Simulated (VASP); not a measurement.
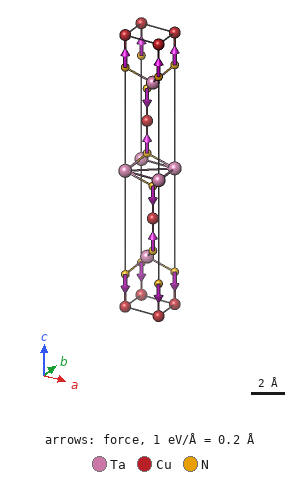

Starting geometry of solid TaCuN$_{2}$ (set up in R-3m) with the computed forces as purple arrows. Style: ball-and-stick. Shown: the conventional cell (3 times the calculation's cell), slightly off an axis. Lengths and directions refer to the drawn axes.

The run lets cell and atoms move.

These are results of Kohn-Sham DFT of a periodic cell, PBEsol, VASP PAW PBE potentials, recommended (VASP 6.6.1), not measurements.

The input:
```
  PREC = Accurate
  ENCUT = 600
  EDIFF = 1E-7
  ISMEAR = 0
  SIGMA = 0.02
  LREAL = F
  LASPH = T
  NELM = 80
  ALGO = Fast
  ISIF = 3
  LWAVE = F
  LCHARG = F
  GGA = PS
  IBRION = 2
  NSW = 40
  EDIFFG = -0.01
  KPAR = 2
```

Run as
```bash
cat potpaw_PBE.64/Ta_pv/POTCAR potpaw_PBE.64/Cu/POTCAR potpaw_PBE.64/N/POTCAR > POTCAR
mpirun -np 2 vasp_std > vasp.out
```

Question: Is this structure relaxed? If not, where do the atoms go?

Answer: It isn't relaxed: the largest force vector, on N atoms, is 6.50 eV/Å. The atoms end up moving mostly along the starting forces (cosine between the two patterns 1.00). The energy falls by 1.549 eV per cell of the calculation in 10 geometry steps. The largest force component goes from 6.5 to 0.0011 eV/Å. Pressure: 18.60 GPa at the start and 0.01 GPa at the end. The largest moves relative to the cell, 0.23 Å, are those of N atoms. Cu and Ta stay in place. Cell: a = b 3.136 → 3.123 Å (−0.4 %), c 17.438 → 17.371 Å (−0.4 %). Volume −1.2 %. Some distances before and after: Cu–N 2.075 → 1.834 Å, N–Ta 1.992 → 2.092 Å, Ta–Ta 3.136 → 3.123 Å. Bond angles that change, for instance: Ta–N–Ta 103.8° → 96.5°, Ta–N–Cu 114.7° → 120.5°. The space group stays R-3m (No. 166). At step 1 the optimiser overshot: the energy rose above the start, and later steps came back.

Time and hardware: the PBEsol cell relaxation behind this (4 atoms in its input) took 28 min (wall time) on 2 MPI ranks of Intel Xeon Platinum 8259CL (Skylake/Cascade Lake). The host was shared with other jobs.
